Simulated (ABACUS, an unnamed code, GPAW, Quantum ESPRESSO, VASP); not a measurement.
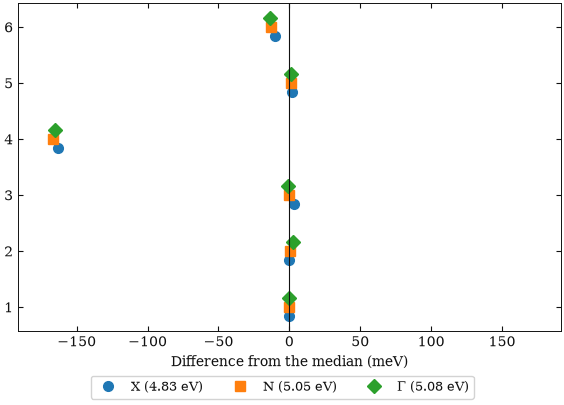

Lowest conduction level at each named k point, counted from the valence-band top at Γ, for ZrSiO4, space group P1 (No. 1), 12 atoms in the cell, atoms moved at random, drawn with an rms of 0.05 Å; a = 5.55 Å, b = 5.55 Å, c = 5.55 Å, α = 106.90°, β = 106.90°, γ = 114.74°. Six runs by five programs used PBE (no spin polarisation, no spin-orbit coupling) on the same cell and 6×6×6 k mesh. The plot shows each result less the median of the plane-wave and all-electron runs, which the legend gives. In reduced coordinates of the cell that was run, X is (0, 0, 0.5) and N is (0, 0.5, 0). The cell is at 7 GPa in the unnamed code.

Q: The programs are ABACUS LCAO, the unnamed code, unnamed-code LAPW, GPAW, Quantum ESPRESSO and VASP. Which number lies farthest out, and which program is it likely to be?

A: Number 4, off by −166 meV at N; it is ABACUS LCAO (local basis). The numbers: 1 Quantum ESPRESSO; 2 VASP; 3 the unnamed code; 4 ABACUS LCAO; 5 unnamed-code LAPW; 6 GPAW.

The plane-wave and all-electron programs (unnamed code, GPAW, unnamed-code LAPW, VASP and Quantum ESPRESSO) agree within 17 meV at these points. ABACUS LCAO departs by up to −166 meV (at N).

```
         program          kind  valence electrons  X (eV)  N (eV)  Γ (eV)
Quantum ESPRESSO   plane waves                 80   4.827   5.047   5.082
            VASP   plane waves                 80   4.827   5.048   5.085
         unnamed   plane waves                 80   4.830   5.047   5.081
     ABACUS LCAO   local basis                 80   4.664   4.881   4.917
    unnamed LAPW  all-electron                  –   4.829   5.048   5.083
            GPAW   plane waves                 80   4.817   5.034   5.068
```

Settings. SSSP 1.3 efficiency PBE, 748 eV cutoff, Fermi-Dirac smearing of 0.05 eV (Quantum ESPRESSO). VASP PAW PBE potentials, release 64 (Zr_sv, Si, O), 520 eV cutoff, Fermi-Dirac smearing of 0.05 eV (VASP 6.6.1). Unnamed-code PAW, 420 eV cutoff, Fermi-Dirac smearing of 0.05 eV (unnamed code). PseudoDojo NC SR 0.4.1 PBE standard, DZP LCAO (the cutoffs set its grid) basis, Fermi-Dirac smearing of 0.05 eV (ABACUS 3.10.1). all-electron LAPW, Fermi-Dirac smearing of 0.05 eV (unnamed code). GPAW PAW data sets (gpaw-data 1.2.1), 800 eV cutoff, Fermi-Dirac smearing of 0.05 eV (GPAW 26.7.0).

LDA, GGA and most meta-GGA functionals understate gaps. ABACUS LCAO: the atomic orbitals were generated for these runs and aren't a published set. ABACUS LCAO: the basis of atomic orbitals isn't converged, which shifts gaps and empty levels.

Wall time of the runs with 12 atoms in the input: PBE single point in the unnamed code (2 runs), 18 s to 9.5 min each on 4 to 8 threads. They ran on various Arm Neoverse and Intel Xeon processors. The hosts were shared, and the unnamed code was a development build. Quantum ESPRESSO was version 7.5.
